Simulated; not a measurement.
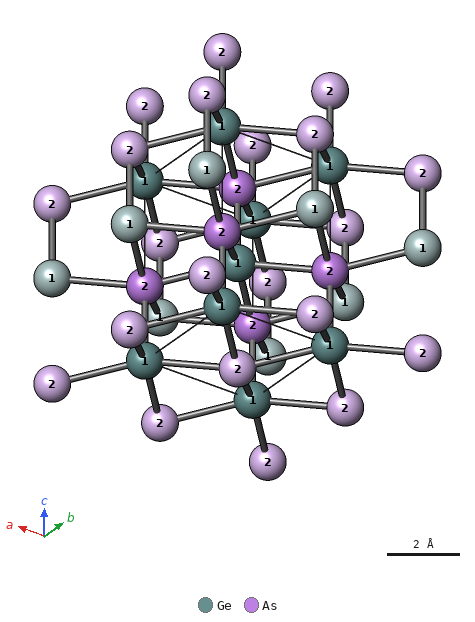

**Figure 1.** The structure (ball-and-stick view of the cell 2 times as large as that of the calculation, set on its symmetry axes, seen at an oblique angle; neighbours outside the cell are drawn fainter; atoms are numbered from 1 in the order of the input). Near neighbours in the crystal (not all of them lie inside the picture): Ge has 5 As at 2.41 to 2.67 Å; As has 5 Ge at 2.41 to 2.67 Å.

# Run report: GeAs, single-point calculation

- system: GeAs (I4mm, 2 atoms in the cell)
- method: DFT, PBE, all-electron LAPW

The structure derives from an entry of the Crystallography Open Database.

Input file:
```yaml
crystal:
  lattice:
    - [-1.8575, 1.8575, 2.916]
    - [1.8575, -1.8575, 2.916]
    - [1.8575, 1.8575, -2.916]
  atoms:
    - { symbol: Ge, position: [0.0, 0.0, 0.0] }
    - { symbol: As, position: [0.414, 0.414, 0.0] }
  symmetry: { detect: false }
kpoints:
  mp_grid: { grid: [14, 14, 14] }
  band_path:
    path:
      - [0.0, 0.0, 0.0]
      - [0.0, 0.0, 0.5]
      - [0.25, 0.25, 0.25]
      - [0.0, 0.5, 0.0]
      - [0.0, 0.0, 0.0]
      - [0.5, 0.5, -0.5]
      - [0.3514431238, 0.6485568762, -0.3514431238]
      - [-0.3514431238, 0.3514431238, 0.3514431238]
      - [0.0, 0.0, 0.0]
    npoints: 14
scf:
  occupations: { method: fermi_dirac, width: 0.05 }
  mixing: { algorithm: msr1, beta: 0.2 }
  convergence: { dr2_threshold: 1.0e-06 }
hamiltonian:
  xc: pbe
  pseudopotentials: { kind: all_electron, lapw: { basis_error: 0.0005 } }
output:
  forces: true
  stress: true
  eigenvalues: true
  populations: true
```

Run on 1 thread of Arm Neoverse V1, 24 GiB of memory available, shared host.

Command:
```bash
dft run input.yaml --threads 1 --pin off --max-ram 2048MiB --backend cpu --events-out ev --progress --plain --runs-dir out
```

The program's output:
```
Warning: scf.convergence.dr2_threshold = 1e-6 eV is looser than this run's default, which is 1e-7 eV or tighter. The error in the forces grows as the threshold's square root, so leave the key out unless less accurate forces are enough
Warning: output.stress: scf.convergence.dr2_threshold = 1e-6 eV is looser than the 1e-7 eV advised for a printed stress on datasets or a basis made for the crystal, by an estimate of what a threshold leaves in their stress. Set scf.convergence.dr2_threshold to 1e-7 eV or tighter
Ge: projections on atomic orbitals take those of the free atom 1s2 2s2 2p6 3s2 3p6 3d10 4s2 4p2, of charge +0.00 (hamiltonian.pseudopotentials.projection_atoms)
As: projections on atomic orbitals take those of the free atom 1s2 2s2 2p6 3s2 3p6 3d10 4s2 4p3, of charge +0.00 (hamiltonian.pseudopotentials.projection_atoms)
LAPW: plane waves up to 9.595 Å⁻¹, error target 5.0e-4 eV per atom; small_component_spin mean_spin; Ge in spheres of 1.212 Å, 22 of its electrons in bands, Dirac shells []; As in spheres of 1.202 Å, 23 of its electrons in bands, Dirac shells [] (how accurate: hamiltonian.pseudopotentials.lapw.basis_error, Limitations)
Engine: dft, aarch64-unknown-linux-gnu
Pseudopotentials: kind: all_electron
Pseudopotential: Ge, LAPW, valence charge 22, lapw/all_electron/scalar/gaussian/Ge, Koelling and Harmon's equation, gaussian nucleus
Pseudopotential: As, LAPW, valence charge 23, lapw/all_electron/scalar/gaussian/As, Koelling and Harmon's equation, gaussian nucleus
Functional definition: PBE
  parameter kappa = 0.804
  parameter beta = 0.06672455060314922
  exchange = pbe_x(kappa = kappa, mu = beta*pi^2/3)
  correlation = pbe_c(beta = beta)
Error: memory limit exceeded: the `scf loop` phase needs 3.84 GiB against the run's memory maximum of 2.00 GiB; largest carriers: full-potential basis 2.14 GiB, full-potential states 0.77 GiB, wavefunctions 0.49 GiB, unmodelled-tail allowance 0.28 GiB, full-potential band sums 0.06 GiB; a smaller basis.ecutwfc or, where none is typed, a larger hamiltonian.pseudopotentials.lapw.basis_error lowers the `full-potential` rows, and so do fewer k-points and bands; a later phase of this entry needs more than this one; a spill directory would not be enough: with 1376 of 1376 wavefunction blocks spilled the largest phase would still need 3.36 GiB
with nothing else changed it takes a maximum of at least 3.85 GiB, with nothing to spare, and 4.23 GiB leaves up to a tenth: --max-ram 4.23GiB where that set the maximum, else more of the term that did, and with no share typed, where 4.23 GiB is over 0.88 of the host's memory or its container's limit, a share of 0.88 or more that holds the maximum too (--max-ram-frac F), where one does; The budget is ten elevenths of this run's memory maximum, which was set by `override`, `--max-ram`. Only more of that lifts it, as far as the next of its terms, where there is one: `probe`, the memory found free on the host or within its container's limit (plus what this process already holds); `hard-limit-fraction`, `--max-ram-frac`'s share of the host's memory or its container's limit, at most the whole. Or run on fewer --threads (every phase holds memory for each worker), or reduce the deck (k-points, bands, cutoff, basis.xc_grid; a resume cannot: its deck is fixed); --dry-run prints the memory plan (there is none under scf.eigensolver.kind: dense, nor of a phonons: deck that is refused for the q-mesh of its integrals; under relax.cell it leaves out what runs after the relaxation; the manual's page Python interface lists what else it leaves out, under The engine at run.memory_plan())
```

Outcome:

| quantity | value |
| --- | --- |
| outcome | refused by the program |
| space group (tolerance 0.01 Å) | I4mm (107) |

What went wrong:

Settings chosen away from the usual ones: crystal.symmetry = {"detect": false}, scf.mixing.algorithm = "msr1", scf.mixing.beta = 0.2, scf.convergence.dr2_threshold = 1e-06. The program refused the input: “memory limit exceeded: the `scf loop` phase needs 3.84 GiB against the run's memory maximum of 2.00 GiB; largest carriers: full-potential basis 2.14 GiB, full-potential states 0.77 GiB, wavefunctions 0.49 GiB, unmodelled-tail allowance 0.28 GiB, full-potential band sums 0.06 GiB …”

The run behind this (2 atoms in its input) lasted 3.1 s of wall time on one thread of Arm Neoverse V1. The machine was shared, and the program was a development build.
